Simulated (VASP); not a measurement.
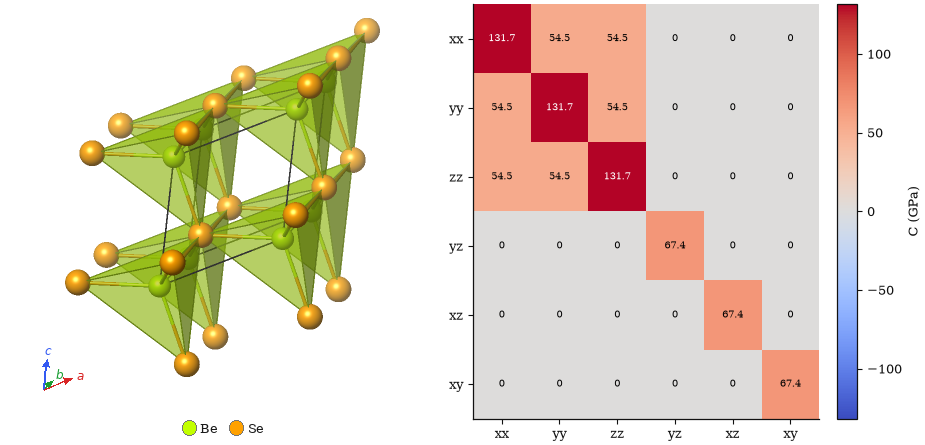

How it was computed, with VASP 6.6.1: plane-wave DFT, no spin polarisation; elastic constants in Voigt order on the axes of the given cell. Level: PBEsol.

```json
{"setting": "k mesh", "value": "10×10×10"}
{"setting": "occupations", "value": "Gaussian"}
{"setting": "smearing width", "value": "0.01 eV"}
{"setting": "potentials", "value": "VASP PAW PBE potentials, recommended"}
{"setting": "wave cutoff", "value": "600 eV"}
```

Structure:
```xyz
2
Lattice="0.0000 2.5643 2.5643 2.5643 0.0000 2.5643 2.5643 2.5643 0.0000" Properties=species:S:1:pos:R:3 pbc="T T T"
Be    0.0000    0.0000    0.0000
Se    1.2822    1.2822    1.2822
```

**Figure.** Stiffness matrix in Voigt order for BeSe, space group F-43m (No. 216). The cell is drawn beside the plot.

All six eigenvalues of the matrix are positive (the least is 67.4 GPa), so the crystal is mechanically stable. Over all directions E runs from 100 to 158 GPa, a ratio of 1.58. E is 100 GPa along x, y and z alike, and 158 GPa along the body diagonal x + y + z. The Hill averages are K = 80 GPa and G = 54 GPa; K/G = 1.49.

The PBEsol elastic-constant run behind this (2 atoms in its input) took 8.1 min of wall time on one MPI rank of Intel Xeon 6975P-C (Granite Rapids). The command was `mpirun -np 1 vasp_std > vasp.out`. The host was shared with other jobs.
